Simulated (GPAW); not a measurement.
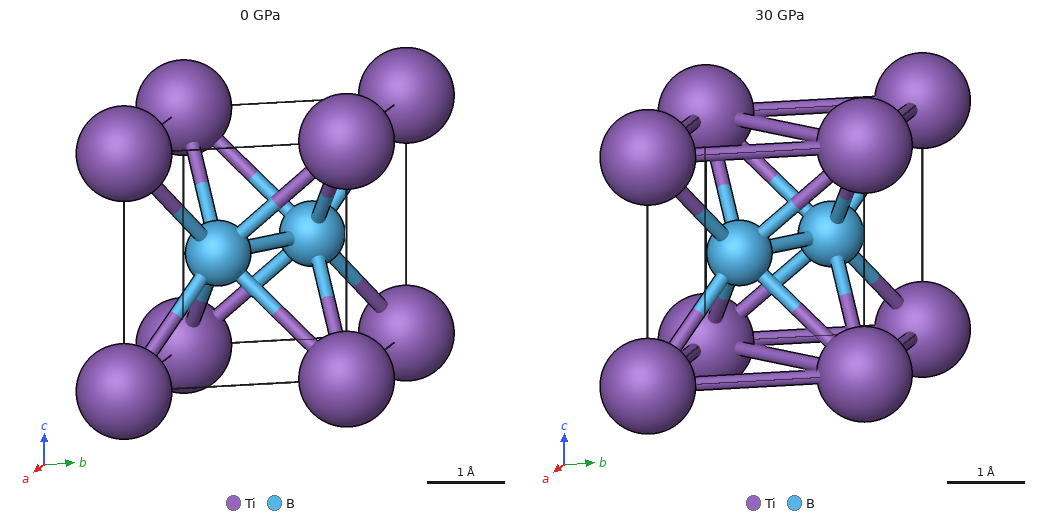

TiB2, AlB₂ type, space group P6/mmm (No. 191), relaxed (cell and atoms) under a series of hydrostatic pressures; the conventional cell is drawn at the lowest and the highest, to one scale (sticks follow a distance rule). The start was a structure as deposited in the Crystallography Open Database.

Alike in all runs: GPAW 26.7.0; functional PBEsol; potentials PAW data sets generated in the run's folder for this functional; cutoff 800 eV; k mesh 7 × 7 × 6 on the run's cell of 3 atoms; occupations fermi-dirac, width 0.05 eV; no spin polarisation; no spin-orbit coupling.

| pressure (GPa) | volume (Å³/atom) | a (Å) | c (Å) |
| --- | --- | --- | --- |
| 0.0 | 8.387 | 3.020 | 3.185 |
| 1.9 | ? | ? | ? |
| 4.9 | 8.240 | 3.004 | 3.162 |
| 9.9 | 8.101 | 2.990 | 3.140 |
| 19.9 | 7.850 | 2.962 | 3.099 |
| 29.6 | 7.641 | 2.938 | 3.066 |

**What equation of state do the given rows imply, and what volume does it predict for the missing row?**

The fit gives V0 = 8.39 Å³/atom, B0 = 265 GPa and B0′ = 3.9, which puts the volume at 1.9 GPa at 8.33 Å³/atom. The run gave volume 8.328 Å³/atom; a 3.014 Å; c 3.176 Å.

**Which axis yields most up to 30 GPa?**

The c axis: a −2.7 %, c −3.8 %, against −8.9 % in volume.

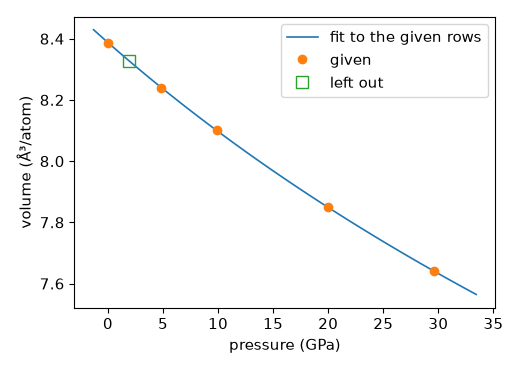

Volume against pressure, with the fit. The structure was kept in its own symmetry, so a change to another phase within this range wouldn't be seen.

Caveat: later steps reuse the first step's grids.

Timing: 6 timed runs behind this (PBEsol cell relaxation; inputs of 3 atoms) took 64 s to 1.7 min of wall time each (median 84 s), on one thread of Arm Neoverse V1. The hosts were shared with other jobs.
